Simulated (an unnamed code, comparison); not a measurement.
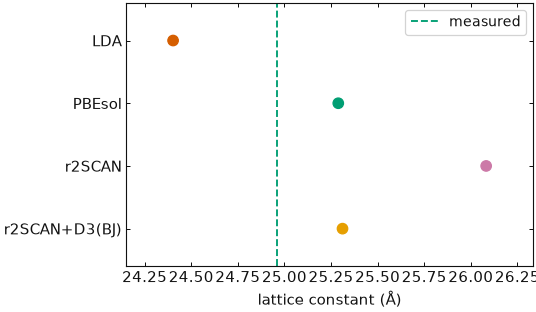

The figure shows the lattice constant c (R3m, standard setting, hexagonal axes) by several levels of theory beside the measured value for InSe, space group R3m (No. 160).

How it was computed, with the unnamed code: density functional and related methods for the ideal system with static nuclei, beside a published experiment.

The measurement: X-ray diffraction, Cu K-alpha; Bridgman-grown crystal from In-rich melt.

Settings: LDA: 420 eV, k mesh 12×12×12, own relaxed cell; PBEsol: 420 eV, k mesh 12×12×12, own relaxed cell; r2SCAN: 500 eV, k mesh 9×9×9, own relaxed cell; r2SCAN+D3(BJ): 500 eV, k mesh 9×9×9, own relaxed cell.

What is the measured value?

The measured value is 24.961 Å.

Which level comes nearest, and how far is each from the measurement?

About equally near: PBEsol; r2SCAN+D3(BJ). From nearest to farthest: PBEsol 25.29 (+1.3 %); r2SCAN+D3(BJ) 25.31 (+1.4 %); LDA 24.40 (−2.2 %); r2SCAN 26.08 (+4.5 %) (values in Å).

Do the levels err to one side?

The measurement lies within the span of the levels.

Keep in mind: about the measurement and the calculation: same three-layer stacking repeat in hexagonal axes; measured presumably at room temperature, computed with static nuclei.

Notes kept with the whole set of runs made for this paper; some concern runs or levels that aren't shown here:
- Warning in the output of r2SCAN+D3(BJ) probe on 6×6×6, r2SCAN+D3(BJ) relax on 9×9×9, r2SCAN+D3(BJ) tight on 9×9×9: Warning: the engine holds no damping parameters fitted to this dispersion correction and functional, so the run takes those fitted to r2scan beside the three-body term, which d3bj leaves out (hamiltonian.dispersion, under Limitations)
- The runs used are flagged as follows: the dispersion damping is borrowed from a related functional (r2SCAN+D3(BJ) probe on 6×6×6, r2SCAN+D3(BJ) relax on 9×9×9, r2SCAN+D3(BJ) tight on 9×9×9).
- A check of the database entry that serves as start cell says: c about 1.5 % long. It is no reference to that extent; relaxed levels don't depend on it.
- Plain PBE (with or without D3, U or spin-orbit coupling) is not among the levels shown.

Wall times with 4 atoms in the input, where recorded: LDA single point, 2.1 s on 4 threads; PBEsol single point, 4.7 s on 2 threads; r2SCAN+D3(BJ) single point, 8.5 s on 4 threads; r2SCAN cell relaxation, 29 s on 4 threads; r2SCAN+D3(BJ) cell relaxation (2 runs), 98 s to 1.9 min each on 4 threads; LDA cell relaxation, 2.1 min on 4 threads; PBEsol cell relaxation, 3.6 min on 2 threads. They ran on various AMD EPYC, Arm Neoverse and Intel Xeon processors. Launch command of the longest: `dft run input.yaml --threads 2 --pin off --max-ram 5120MiB --backend cpu --events-out ev --progress --plain --runs-dir out`. This isn't a like-for-like benchmark. The hosts were shared with other jobs. The unnamed code was a development build.
